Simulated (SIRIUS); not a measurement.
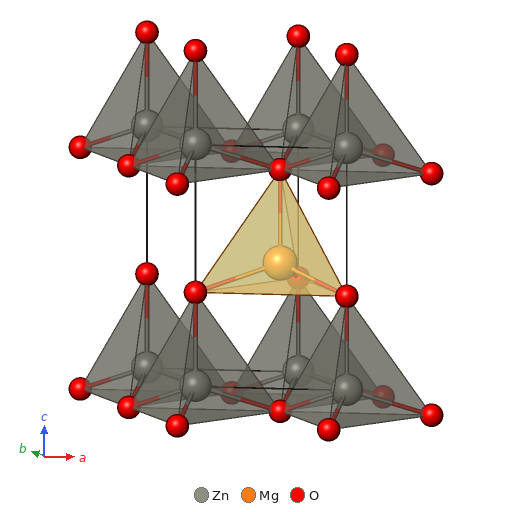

System: MgZnO₂, space group P3m1 (No. 156). The picture shows the conventional cell.

The given structure:
```cif
data_structure
_symmetry_space_group_name_H-M 'P 1'
_symmetry_Int_Tables_number 1
_cell_length_a 3.3057
_cell_length_b 3.3057
_cell_length_c 5.2091
_cell_angle_alpha 90.000
_cell_angle_beta 90.000
_cell_angle_gamma 120.000
_cell_volume 49.30
loop_
_atom_site_label
_atom_site_type_symbol
_atom_site_fract_x
_atom_site_fract_y
_atom_site_fract_z
_atom_site_occupancy
Zn1 Zn 0.66667 0.33333 0.00318 1
Mg1 Mg 0.33333 0.66667 0.49674 1
O1 O 0.66667 0.33333 0.38934 1
O2 O 0.33333 0.66667 0.88273 1
```

Method: all-electron LAPW DFT, no spin polarisation; energies at scaled volumes of the given cell, shape and fractions fixed, counted from the fit's minimum, third-order Birch-Murnaghan fit (SIRIUS 7.12.0). Level: PBEsol.

- k mesh: 9×9×5
- occupations: Fermi–Dirac
- smearing width: 0.05 eV
- potentials: all electron FP LAPW
- program settings: basis apw+lo standard, gk cutoff 4.93 1/bohr, pw cutoff 26 1/bohr

What does the calculation give for the energy against volume? The volume takes the values 11.58, 11.83, 12.08, 12.32, 12.57, 12.82, 13.06 Å³/atom.

A third-order Birch–Murnaghan fit gives V0 = 11.82 Å³/atom, B0 = 133 GPa and B′ = 4.3. The energy is 1.95 meV/atom at volume 11.58 Å³/atom and 45.64 meV/atom at 13.06 Å³/atom; the lowest computed point is at volume 11.83 Å³/atom (0.00 meV/atom).

```
volume (Å³/atom)  energy (meV/atom)
           11.58               1.95
           11.83               0.00
           12.08               2.31
           12.32               8.41
           12.57              17.87
           12.82              30.41
           13.06              45.64
```

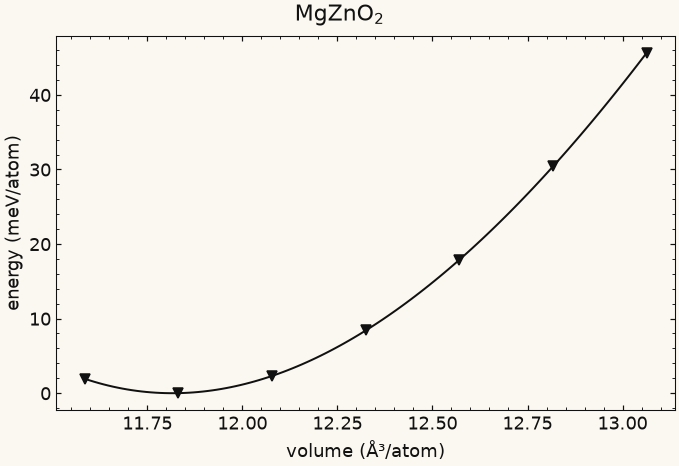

Caveats: shape and atomic fractions are frozen while scaling, which makes layered, chain and framework solids too stiff.

Timing: the PBEsol equation of state behind this (4 atoms in its input) needed 38 min on 2 threads of Arm Neoverse V2. The host was shared, so the time is rough.
